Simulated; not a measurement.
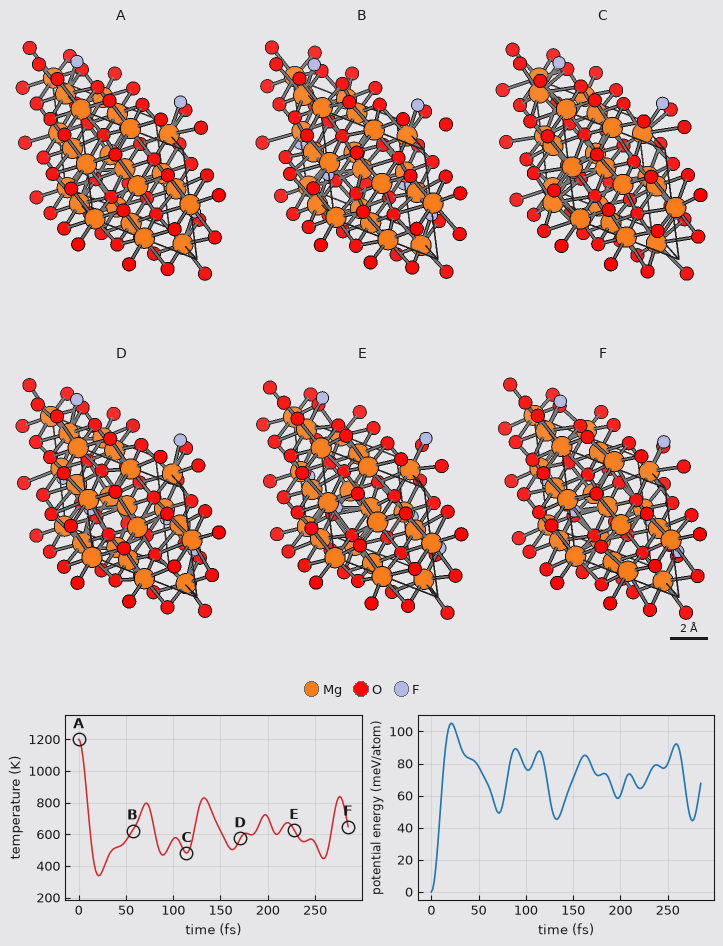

Molecular dynamics of MgO with an interstitial F (17 atoms in the cell, charge -1), 285 fs long. Frames (A at 0 fs, B at 57 fs, C at 114 fs, D at 171 fs, E at 228 fs, F at 285 fs) and the history of the run. The picture is a ball-and-stick view of the reduced simulation cell, seen from a free direction. Bonds to atoms that aren't drawn are left out. Lengths and directions refer to the drawn axes.

Method: DFT PBEsol, scalar-relativistic, plane waves, PAW. Settings: plane-wave cutoff 420 eV; k-point mesh 2 × 2 × 2; Fermi-Dirac smearing 0.02 eV; low-accuracy preset; constant energy (NVE); velocities drawn for 1200 K; time step 1.5 fs.

What do the frames and curves show?

Answer. The mean temperature in the second half is 616 K (standard deviation 87 K). The first frame carries almost no forces, so kinetic energy first flows into potential energy: the temperature drops from 1200 to 338 K within 21 fs, and without a thermostat its mean stays below the start. The potential energy in the second half lies on average 71.5 meV per atom above the first frame. Root-mean-square distances from the starting positions over the second half, with the common drift of all atoms taken out: F 0.24 Å, Mg 0.20 Å, O 0.19 Å. That is small against the typical shortest distance between atoms in the first frame, about 2.0 Å: the atoms vibrate about their sites and the arrangement holds. The total energy stays between 0 and 0.56 meV per atom of its start. A straight-line fit has a slope that amounts to +0.33 meV per atom over 285 fs (0.4 % of the mean kinetic energy), and the ripple about it is 0.3 % of the kinetic energy's fluctuation. With a drift under 2 % and a ripple under 7 %, the integration is accurate. The self-consistency threshold is loose, so the forces are noisy.

Limits of the set-up: the program's low-accuracy preset was used; the periodic images lie only 6.3 Å apart, so the values are limited by the cell's size; the cell is charged, on a uniform background, and energies carry no finite-size correction.

PAW datasets: the set soft_1.

The PBEsol dynamics run behind this (17 atoms in its input) took 8.6 min of wall time on one thread of Arm Neoverse V2, with a peak memory of 0.5 GiB. Launch command: `dft run input.yaml --threads 1 --pin off --max-ram 3072MiB --backend cpu --events-out ev --progress --plain --runs-dir out`. The host was shared with other jobs. The program was a development build.
